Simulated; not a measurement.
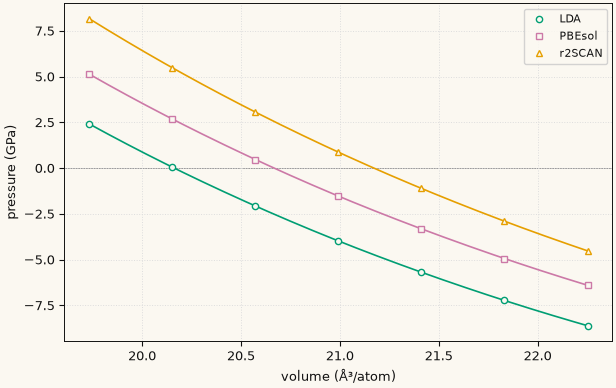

Pressure against volume, with one curve for each functional, for HfS₃ (space group P2_1/m).

Settings that differ: LDA: density cutoff 1680 eV, wave cutoff 420 eV; PBEsol: density cutoff 1680 eV, wave cutoff 420 eV; r2SCAN: density cutoff 2000 eV, wave cutoff 500 eV.

The fitted equilibrium volumes, smallest first, are LDA 20.163, PBEsol 20.667, r2SCAN 21.172 Å³/atom. The fitted bulk moduli, smallest first, are r2SCAN 100.5, PBEsol 100.9, LDA 107.2 GPa. For LDA, the pressure falls from 2.41 GPa at volume 19.73 Å³/atom to −8.61 GPa at 22.25 Å³/atom, and changes sign near 20.16 Å³/atom. For PBEsol, the pressure falls from 5.13 GPa at volume 19.73 Å³/atom to −6.40 GPa at 22.25 Å³/atom, and changes sign near 20.67 Å³/atom. For r2SCAN, the pressure falls from 8.16 GPa at volume 19.73 Å³/atom to −4.52 GPa at 22.25 Å³/atom, and changes sign near 21.18 Å³/atom.

Computed with an electronic-structure code: plane-wave DFT, no spin polarisation; energies at scaled volumes of the given cell, shape and fractions fixed, counted from the fit's minimum, third-order Birch-Murnaghan fit. All runs: no spin polarisation.

k mesh 5×7×3; occupations Fermi–Dirac; smearing width 0.05 eV; potentials built-in PAW.

Caveats: the atomic fractions, and in a volume scan the shape, are frozen while scaling, which makes layered, chain and framework solids too stiff.

Wall times with 8 atoms in the input: PBEsol single point (7 runs), 2.6 to 4 s each; LDA single point (7 runs), 4.9 to 7.8 s each; r2SCAN single point (7 runs), 10 to 16 s each; PBEsol equation of state, 21 s; LDA equation of state, 40 s; r2SCAN equation of state, 87 s. They ran on 4 threads of Arm Neoverse V1 or Intel Xeon 6975P-C (Granite Rapids). Each time covers all that its run computed. The hosts were shared with other jobs. The program was a development build.
